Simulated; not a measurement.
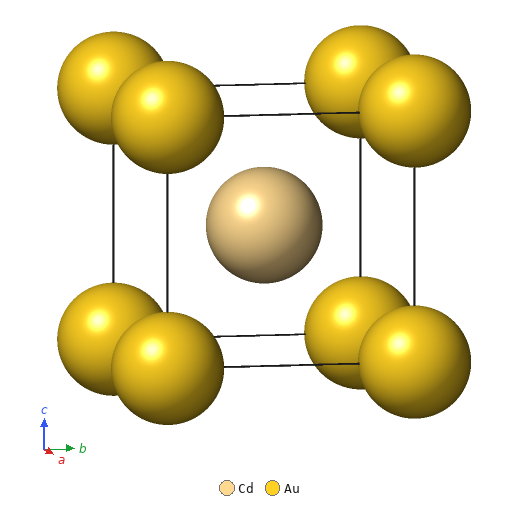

The figure gives a spheres-only picture of the atoms, viewed slightly off an axis. Atoms at the boundary of the conventional unit cell (the box) are drawn once for each face, edge or corner they touch.

CdAu, caesium chloride (CsCl, B2) type, space group Pm-3m (No. 221), a = 3.388 Å, b = 3.388 Å, c = 3.388 Å, α = 90.00°, β = 90.00°, γ = 90.00°. Provenance: a measured structure from the Crystallography Open Database. Earlier steps of the study may have refined or changed the cell and positions. It was run through an electronic-structure code as a DFT input.

This one geometry was computed with an electronic-structure code (DFT, plane waves, PAW) at four levels of theory: LDA, PBE with spin-orbit coupling, r2SCAN and PBE.

> Which level gives the highest pressure at this volume, and what does that say about its equilibrium volume?

Highest: PBE (0.0 GPa), which points to the largest equilibrium volume. Lowest, with the smallest volume: LDA (-9.8 GPa). Levels within 0.5 GPa of each other can't be told apart.

> How does the band gap change with the level of theory?

All levels give a metal.

> Collect the results in a table.

| level | cutoff (eV) | k-mesh of the run's cell | gap (eV) | pressure (GPa) |
| --- | --- | --- | --- | --- |
| LDA | 420 | 12×12×12 | metal | -9.8 |
| PBE with spin-orbit coupling | 420 | 12×12×12 | metal | -0.7 |
| r2SCAN | 500 | 12×12×12 | metal | -3.0 |
| PBE | 420 | 12×12×12 | metal | 0.0 |

Gaps are taken on the k-mesh, the band path or extra points of each run.

Wall times with 2 atoms in the input: PBE single point, 13 s; LDA single point, 14 s; PBE single point with spin-orbit coupling, 18 s; r2SCAN single point, 19 s. They ran on one thread of Intel Xeon Platinum 8559C (Emerald Rapids). Launch command: `dft run input.yaml --threads 1 --pin off --max-ram 2560MiB --backend cpu --events-out ev --progress --plain --runs-dir out`. The times give a sense of scale, and aren't a controlled comparison. The hosts were shared, and the program was a development build.
